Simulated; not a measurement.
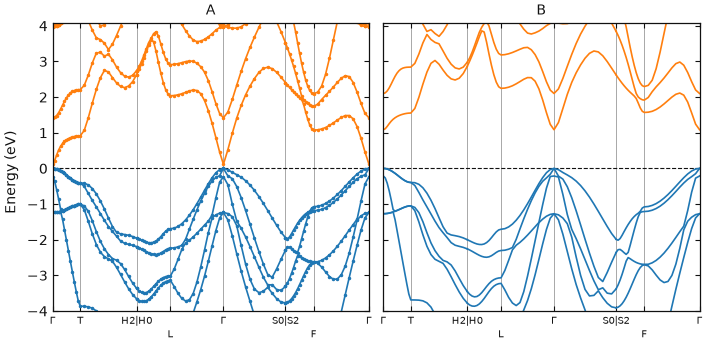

Band structures of two compounds with space group R3m and 4 atoms in the cell that differ in one element, each in its own cell. Zero is the valence-band top, or the Fermi level for a metal. Method: DFT r2SCAN, scalar-relativistic, plane waves, PAW, no spin polarisation.

Question: Which panel is which compound? They are InGaP$_{2}$ and InGaAs$_{2}$.

Answer: A is InGaAs$_{2}$; B is InGaP$_{2}$. Gaps along the path: InGaP$_{2}$ 1.08 eV (direct), at 23.0 Å³ per atom; InGaAs$_{2}$ 0.12 eV (direct), at 25.6 Å³ per atom. Going from P to the heavier As narrows the gap by 0.97 eV.

Of two timed runs behind this (r2SCAN single point), the shorter took 4.5 min of wall time and the longer 8.2 min, on one thread of Intel Xeon 6975P-C (Granite Rapids) or Intel Xeon Platinum 8259CL (Skylake/Cascade Lake). Shared hosts; development build.
